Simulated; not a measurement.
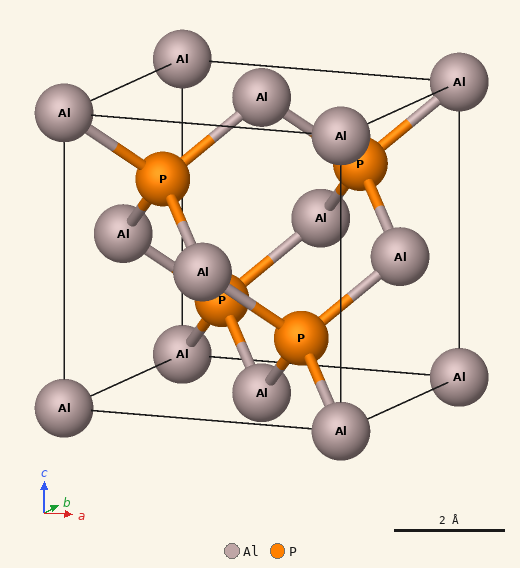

Reference structure: solid AlP (built on the measured structure type) at its r2SCAN-relaxed geometry. Style: ball-and-stick. Shown: the conventional cell (4 times the calculation's cell), slightly off an axis. Lengths and directions refer to the drawn axes.

All numbers below come from DFT, HSE06, plane waves, PAW. (plane-wave cutoff 420 eV; k-point mesh 6 × 6 × 6; occupations fixed; no spin polarisation)

The variant: The cell is strained by +1.3 % along [1 0 −1], −1.3 % along [1 0 1], none along the third axis (volume 0.0 %). The atoms were relaxed with r2SCAN under that strain, and this is a single point on that geometry.

> What does the calculation give for the changed structure?

Energy change: +3.0 meV per atom. The pressure goes from −0.1 to −0.1 GPa. The principal stresses (compression positive) are 1.7 GPa along [1 0 1], −0.1 GPa along b, −1.9 GPa along [1 0 −1]. The forces stay under 0.01 eV/Å. Among the bonded contacts that change: Al–P 2.372 → 2.363 to 2.382 Å. The space group (tolerance 0.01 Å) goes from F-43m (No. 216) to Imm2 (No. 44).

The changed structure in the same view:

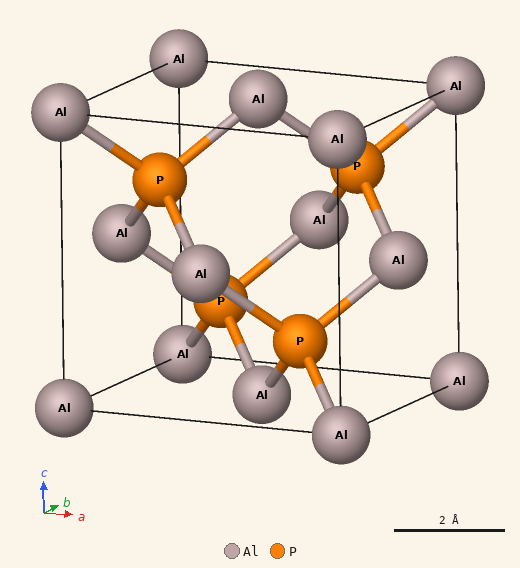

Timing: of two timed runs behind this (HSE06 single point; inputs of 2 atoms), the shorter needed 13 s of wall time and the longer 18 s, on 4 threads of Intel Xeon Platinum 8488C (Sapphire Rapids). Launch command: `dft run input.yaml --threads 4 --pin off --max-ram 4608MiB --backend cpu --events-out ev --progress --plain --runs-dir out`. The hosts were shared, and the program was a development build.
